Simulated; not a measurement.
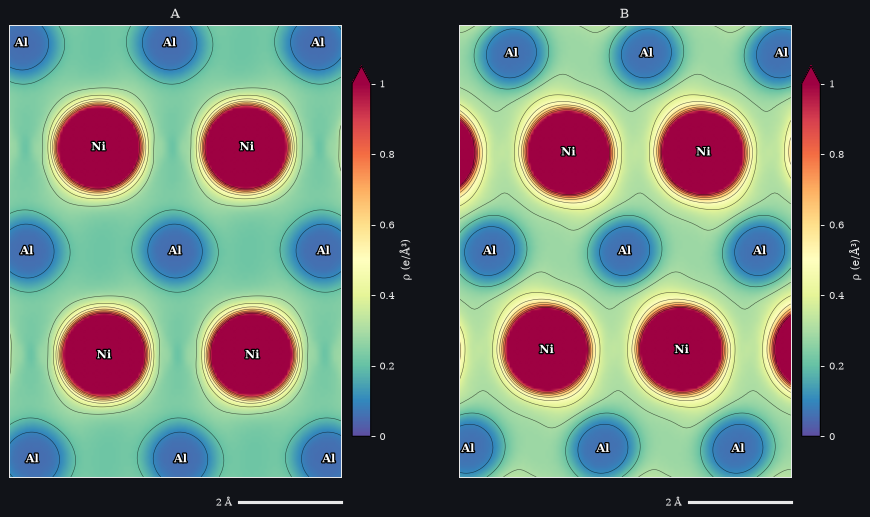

AlNi. The valence electron density of two cells that differ in size and shape, on the (101̄) plane of each (indices in the axes of the calculation cell), at one length scale and on one colour scale: A has 12.2 Å³ an atom and B 10.0.

These are results of an electronic-structure code, DFT r2SCAN, scalar-relativistic, plane waves, PAW, not measurements.

The larger cell:

```
Al Ni
1.0
     2.02239   -2.09800    0.00000
     2.02239    2.09800    0.00000
     0.00000    0.00000    2.87002
Al Ni
1 1
Direct
  0.00000 0.00000 0.00000
  0.50000 0.50000 0.50000
```

The smaller cell: a = 2.654 Å, b = 2.654 Å, c = 2.870 Å, α = 90.00°, β = 90.00°, γ = 80.72°.

> What does the compression do to the bonding and the properties?

From the larger cell to the smaller, the shortest Al–Ni contact goes from 2.48 to 2.24 Å, and the density at its midpoint from 0.3 to 0.43 e/Å³; the pressure goes from −6 to 45 GPa.

Time and hardware: of two timed runs behind this (r2SCAN single point; inputs of 2 atoms), the shorter took 2.9 min of wall time and the longer 4 min, on one thread of AMD EPYC (Zen 3). The hosts were shared, so the times are rough. The program was a development build.
